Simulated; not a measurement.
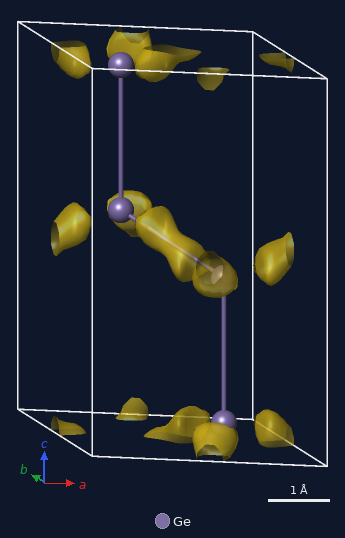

Figure. Ge. Density of the Kohn–Sham states from −0.25 to +0.25 eV about the Fermi level (the states at the Fermi level), scaled to one electron a cell: yellow surface at 0.03 1/Å³, in the conventional cell seen slightly off an axis.

Space group P6_3/mmc. This isn't the usual form at ambient conditions. The cell comes from a database of computed structures, not from a measurement.

Theory: DFT LDA, scalar-relativistic, plane waves, PAW.

The plotted fields are those of the smooth pseudo-waves, so they aren't physical inside the PAW spheres.

Which atoms and orbitals make up these states?

Löwdin projections on the PAW files' atomic orbitals give Ge 4p (75 %) and Ge 4s (25 %).

Cost of the run: 2.7 s on 2 threads of AMD EPYC 9R45 96-Core Processor (Zen 5) (shared host), peak memory 0.55 GiB.
